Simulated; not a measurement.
## Geometry relaxation of C (part 2 of 2)

C (slab, 6 atoms in the cell); DFT PBE+D3(BJ), scalar-relativistic, plane waves, PAW, no spin polarisation; cutoff 420 eV, 18×18×1 k-mesh, Gaussian smearing of 0.1 eV. The structure derives from an entry of the Crystallography Open Database.

Geometry of the input (Å; fractional positions):
```
2.4650  0.0000  0.0000
-1.2325  2.1347  0.0000
0.0000  0.0000  39.4811
C  0.0000  0.0000  0.4146
C  0.6667  0.3333  0.4146
C  0.0000  0.0000  0.5000
C  0.3333  0.6667  0.5000
C  0.0000  0.0000  0.5854
C  0.6667  0.3333  0.5854
```

```
basis re-selected at this cell: Δ(F+E_penalty+E_count) = -3.576e-5 eV, ΔP = +0.002 N/m vs the last step (what re-selecting the basis moved, of the pressure what is left beyond the Pulay correction that the steps carried, after the strain that the cell walked since its last selection, with what the two solves' SCF thresholds leave and, on support functions, any second-order correction that the steps lacked; it is no measure of the basis error at this ecutwfc). This SCF's stress stands 1.95e-2 N/m from its target on what of the cell is left free (relax.cell.stress_2d_tol is 2.00e-2 N/m) and its largest allowed force component is 3.03e-4 eV/Å (relax.f_tol is 5.00e-3 eV/Å): within both
WARN: The output density's exchange-correlation potential varies sharply where the density is thin. Do not read a vacuum level from v_tot or v_xc, or from such a field of the output density. On a cell that repeats whose density bears no net charge and no dipole along the vacuum's axis use v_es (v_loc + v_h of the components); under efield.dipole_correction with no amplitude use v_es + v_field, which holds any external_charges[].barrier, or the levels of the report's work_function block, which leave it out; under a non-zero efield.amplitude the vacuum is tilted and has no level; on a cell that repeats and bears such a dipole with no correction it is tilted too, and efield.dipole_correction with no amplitude gives each side of its ramp a level where efield: is served; in a cell that repeats whose density bears a net charge (total_charge, or a fill off its count) it is curved and has none; of a slab under crystal.periodic whose density bears no net charge use v_es, which has a level on each side, short of where the two are joined; of another it falls or rises all the way out and has none; of a slab beside external_charges read slab_vacuum_level instead, which it has where they leave it neutral. The grid or the basis barely resolves most such structure, and the values can differ between equally converged runs; as a rule a tighter scf.convergence.dr2_threshold does not remove it. Where the density itself ripples (under the LDA too) a higher basis.ecutwfc lessens it. The files hold the spikes' plane waves up to the density's cutoff. Files: v_tot_of_output_density and the like, and their columns of v_z.tsv (output.write_potential); v_xc_of_output_density and the like, and their columns of v_comp_z.tsv (output.write_potential_components). Measured: with its Gaussian average of σ = 0.25 Å subtracted twice, the exchange-correlation potential is over 0.1 eV at 47 of the grid points where the equally averaged density (valence and model cores) is under 1e-3 e/Å³, and 0.385 eV at the most among them, at an averaged density of 1.6e-7 e/Å³. The input density's (outcome.potential() and, of a run that writes arrays, v_tot and v_xc) is over 0.1 eV, so measured, at 4 points of its own thin density, 0.146 eV at the most. See output.write_potential in the manual, Limitations
SCF converged after 6 iterations
an eigenvalue changed by more than its tolerance at an iteration that met the thresholds in force, so the SCF went on 1 time: the last check found none over its tolerance
Free energy (F): -1506.387889 eV
Harris-Foulkes:  -1506.387889 eV  (|F-HF|=4.37e-11)
Internal energy: -1506.386504 eV  (E = F + TS)
E sigma→0 (E₀):  -1506.387196 eV
Entropy (-TS):   -0.001384 eV (-0.231 meV/atom)
Fermi energy:    -4.278818 eV
--- Per-component energies (eV) ---
  E_band       = -321.912574
  E_kinetic    = 545.421342
  E_local      = -66684.829838  (includes V_loc(G=0)·N_el)
  E_nonlocal   = 163.805217
  E_hartree    = 33025.539559
  E_xc         = -287.995714
  E_vxc        = -356.567055  (∫ρ·V_xc dr)
  E_paw        = -596.064199  (= ΣΔE_a)
  E_vpaw       = -40.821437  (= ΣTr[D̂ρ^β])
  E_aug_tail   = 0.000045  (compensation charges beyond the density's cutoff)
  E_ewald      = 32328.518586
  E_disp       = -0.781501  (pairwise vdW)
  E_smearing   = -0.001384  (= −TS)
  E_closure    = -0.000000  (closes the sum)
  Σ components = -1506.387889   (vs F -1506.387889, Δ=0.00e0)
--- Forces (eV/Å), atoms counted from 1 ---
  atom   1  C      0.00000000     0.00000000    -0.00015033
  atom   2  C     -0.00000000    -0.00000000     0.00030308
  atom   3  C      0.00000000    -0.00000000     0.00000000
  atom   4  C      0.00000000     0.00000000     0.00000000
  atom   5  C      0.00000000     0.00000000     0.00015033
  atom   6  C     -0.00000000    -0.00000000    -0.00030308
  max |Σ_I F_I| component: 1.48e-16 eV/Å
--- 2D stress c σ (N/m, compression-positive) ---
        0.019525       0.000000       0.000000
        0.000000       0.019525       0.000000
        0.000000       0.000000       0.000000
  P = ½ c Tr σ = 0.0195 N/m
--- Band table (eV; the first three rows and the last of 37) ---
  k-point 0: bands = ["-23.8878", "-23.7926", "-23.6925", "-12.5180", "-11.9017", "-11.2120", "-7.3078", "-7.3078", "-7.3048", "-7.3048", "-7.2949", "-7.2949", "-0.7804 (-0.7806°)", "-0.6117 (-0.6124°)", "0.3337", "0.4202", "1.0547", "1.5636"]
  k-point 1: bands = ["-23.8144", "-23.7197", "-23.6200", "-12.4291", "-11.8144", "-11.1270", "-7.6084", "-7.6030", "-7.5910", "-7.4661", "-7.4615", "-7.4501", "-0.6825 (-0.6827°)", "-0.5127 (-0.5133°)", "0.4338", "0.5213", "1.1491", "1.6634"]
  k-point 2: bands = ["-23.5947", "-23.5013", "-23.4029", "-12.1632", "-11.5536", "-10.8726", "-8.4325", "-8.4217", "-8.4047", "-7.8853", "-7.8779", "-7.8639", "-0.3887 (-0.3889°)", "-0.2157 (-0.2163°)", "0.7341", "0.8246", "1.4324", "1.9625"]
  k-point 36: bands = ["-16.9289", "-16.8695", "-16.8674", "-16.8665", "-16.8621", "-16.8063", "-14.8356", "-14.8334", "-14.8297", "-4.7104", "-4.2889", "-4.2824", "-4.2765", "-4.2675", "-3.8170", "6.0949", "6.2601", "6.5616"]
  ° read free of the cell's end (the report's vacuum.weakly_bound_levels)
--- Relaxed structure (3 steps of the walk, 3 accepted, 1 SCFs on fresh bases) ---
  F+E_penalty+E_count = -1506.38788859 eV   max|allowed force component| = 3.031e-4 eV/Å   (the final SCF, on the basis selected at the relaxed cell)
  cell:  # Å, volume = 207.7839 Å³
    - [2.4651656470381322, -1.068750098513855e-34, 0.0]
    - [-1.2325828235190661, 2.134896074871725, 0.0]
    - [0.0, 0.0, 39.4810792268]
  atoms:
    - { symbol: C, position: [-1.8503717079240065e-17, -1.2335811384544469e-17, 0.4141009925174323] }
    - { symbol: C, position: [0.6666666666666666, 0.3333333333333333, 0.41409018267051884] }
    - { symbol: C, position: [-1.8503717079240052e-17, -1.233581138454444e-17, 0.5] }
    - { symbol: C, position: [0.3333333333333333, 0.6666666666666667, 0.5] }
    - { symbol: C, position: [-1.8503717079240065e-17, -1.2335811384544464e-17, 0.5858990074825678] }
    - { symbol: C, position: [0.6666666666666666, 0.3333333333333333, 0.5859098173294812] }
```

Trajectory as extended XYZ (Å, eV, eV/Å), 4 frames, from step=1 to step=4:
```
6
Lattice="2.4650 0.0000 0.0000 -1.2325 2.1347 0.0000 0.0000 0.0000 39.4811" Properties=species:S:1:pos:R:3:forces:R:3 step=1 energy=-1506.38774
C     0.0000    0.0000   16.3703    0.0000   0.0000   0.0041
C     1.2325    0.7116   16.3703    0.0000   0.0000  -0.0106
C     0.0000    0.0000   19.7405    0.0000   0.0000   0.0000
C     0.0000    1.4231   19.7405    0.0000   0.0000   0.0000
C     0.0000    0.0000   23.1108    0.0000   0.0000  -0.0041
C     1.2325    0.7116   23.1108    0.0000   0.0000   0.0106
6
Lattice="2.4651 0.0000 0.0000 -1.2326 2.1348 0.0000 0.0000 0.0000 39.4811" Properties=species:S:1:pos:R:3:forces:R:3 step=2 energy=-1506.38782
C     0.0000    0.0000   16.3380    0.0000   0.0000  -0.0011
C     1.2326    0.7116   16.3374    0.0000   0.0000   0.0045
C     0.0000    0.0000   19.7405    0.0000   0.0000   0.0000
C     0.0000    1.4232   19.7405    0.0000   0.0000   0.0000
C     0.0000    0.0000   23.1431    0.0000   0.0000   0.0011
C     1.2326    0.7116   23.1437    0.0000   0.0000  -0.0045
6
Lattice="2.4652 0.0000 0.0000 -1.2326 2.1349 0.0000 0.0000 0.0000 39.4811" Properties=species:S:1:pos:R:3:forces:R:3 step=3 energy=-1506.38785
C     0.0000    0.0000   16.3492    0.0000   0.0000  -0.0001
C     1.2326    0.7116   16.3487    0.0000   0.0000   0.0003
C     0.0000    0.0000   19.7405    0.0000   0.0000   0.0000
C     0.0000    1.4233   19.7405    0.0000   0.0000   0.0000
C     0.0000    0.0000   23.1319    0.0000   0.0000   0.0001
C     1.2326    0.7116   23.1324    0.0000   0.0000  -0.0003
6
Lattice="2.4652 0.0000 0.0000 -1.2326 2.1349 0.0000 0.0000 0.0000 39.4811" Properties=species:S:1:pos:R:3:forces:R:3 step=4 energy=-1506.38789
C     0.0000    0.0000   16.3492    0.0000   0.0000  -0.0001
C     1.2326    0.7116   16.3487    0.0000   0.0000   0.0003
C     0.0000    0.0000   19.7405    0.0000   0.0000   0.0000
C     0.0000    1.4233   19.7405    0.0000   0.0000   0.0000
C     0.0000    0.0000   23.1319    0.0000   0.0000   0.0001
C     1.2326    0.7116   23.1324    0.0000   0.0000  -0.0003
```

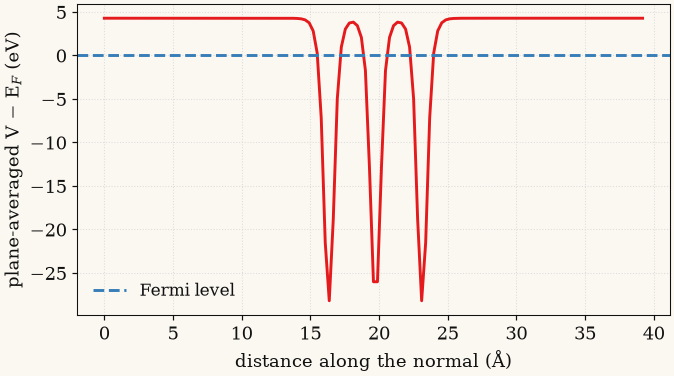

*Plane average of the electrostatic potential energy of an electron across the cell, from the Fermi level.*

The vacuum level lies 4.28 eV above the Fermi level.

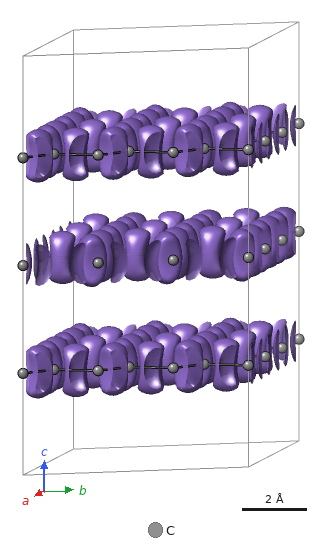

*Isosurface of the electron localisation function at 0.7 (purple), seen slightly off an axis. Only the valence region is drawn (cores and ρ < 0.01 e/Å³ removed). Sticks mark near contacts.*

Counts are for one cell; the picture repeats the cell along the surface. Profiles from the grid: C–C (1.42 Å): the ELF peaks at about 0.95 between the atoms, which marks a shared electron pair. The plotted fields are those of the smooth pseudo-waves, so they aren't physical inside the PAW spheres.

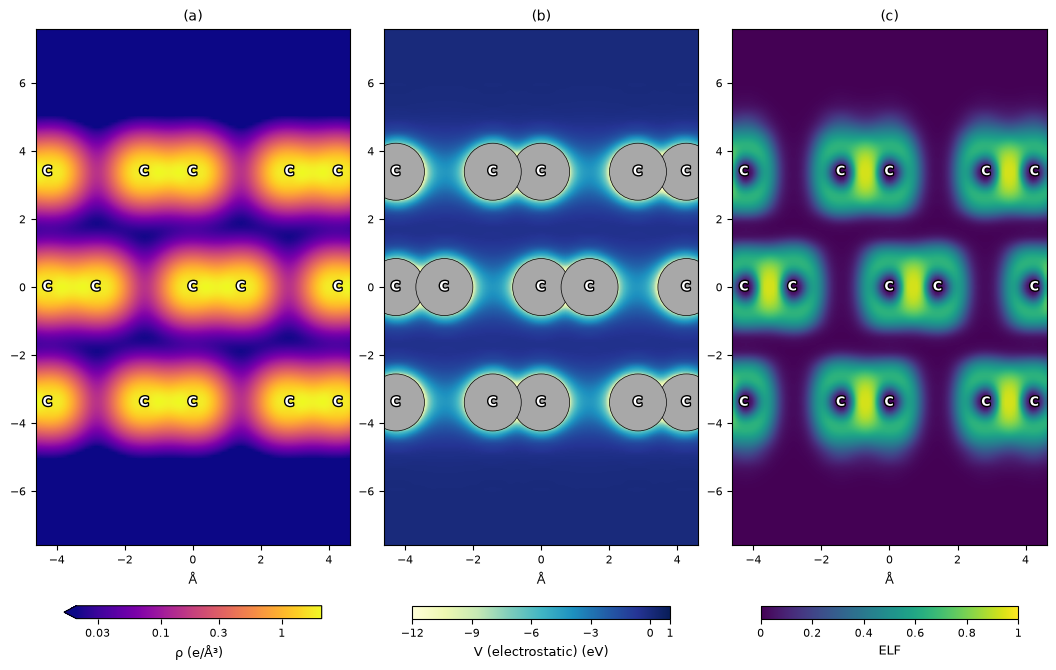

*(a) valence charge density (pseudo); (b) electrostatic potential (local pseudopotential plus Hartree) felt by an electron; (c) electron localisation function on the (110) plane of the calculation cell, a cut from vacuum to vacuum. Grey discs, where drawn, cover atomic cores.*

The plane passes through C nuclei. C–C (1.42 Å): ρ is about 2 e/Å³ halfway; the ELF peaks at about 0.95 between the atoms, which marks a covalent bond. The density dies away to nearly zero in the vacuum.

A run of the PBE+D3(BJ) cell relaxation behind this (6 atoms in its input) took 24 s (wall time) on 2 threads of Intel Xeon Platinum 8559C (Emerald Rapids). Launch command: `dft run input.yaml --threads 2 --pin off --max-ram 5120MiB --backend cpu --events-out ev --progress --plain --runs-dir out`. The host was shared, so the time is rough. The program was a development build.
